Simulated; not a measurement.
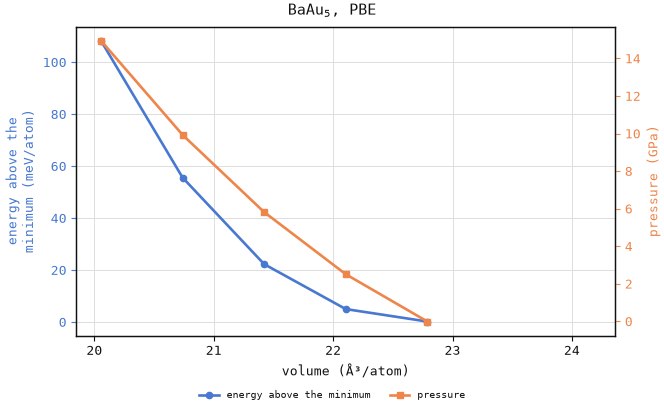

The picture above shows the energy above the minimum and pressure against volume for BaAu₅, space group P6/mmm (No. 191).

Starting cell:
```
Ba Au
1.0
     5.85371    0.00000    0.00000
    -2.92686    5.06946    0.00000
     0.00000    0.00000    4.60785
Ba Au
1 5
Direct
  0.00000 0.00000 0.00000
  0.33333 0.66667 0.00000
  0.66667 0.33333 0.00000
  0.50000 0.00000 0.50000
  0.50000 0.50000 0.50000
  0.00000 0.50000 0.50000
```

Calculation: third-order Birch-Murnaghan fit to density functional energies at scaled volumes of the given relaxed cell, shape and atoms relaxed at each volume (as far as symmetry leaves them free); energies count from the fitted minimum; plane waves with PAW datasets, Γ-centred k mesh. Level: PBE, no spin polarisation.

```json
{"setting": "wave cutoff", "value": "420 eV"}
{"setting": "k mesh", "value": "9×9×8"}
{"setting": "occupations", "value": "Gaussian"}
{"setting": "smearing width", "value": "0.1 eV"}
```

The points at volume 23.473 Å³/atom and 24.157 Å³/atom are left out of the plot. What values does the calculation give there?

```
volume (Å³/atom)  energy above the minimum (meV/atom)  pressure (GPa)
          23.473                                  4.6           -2.12
          24.157                                 17.7           -3.90
```

Wall-clock times with 6 atoms in the input, where recorded: PBE fixed-volume relaxation (6 runs), 73 s to 2.4 min each; PBE cell relaxation, 3.8 min. They ran on one thread of Intel Xeon Platinum 8375C (Ice Lake). The times give a sense of scale, and aren't a controlled comparison. The hosts were shared, and the program was a development build.
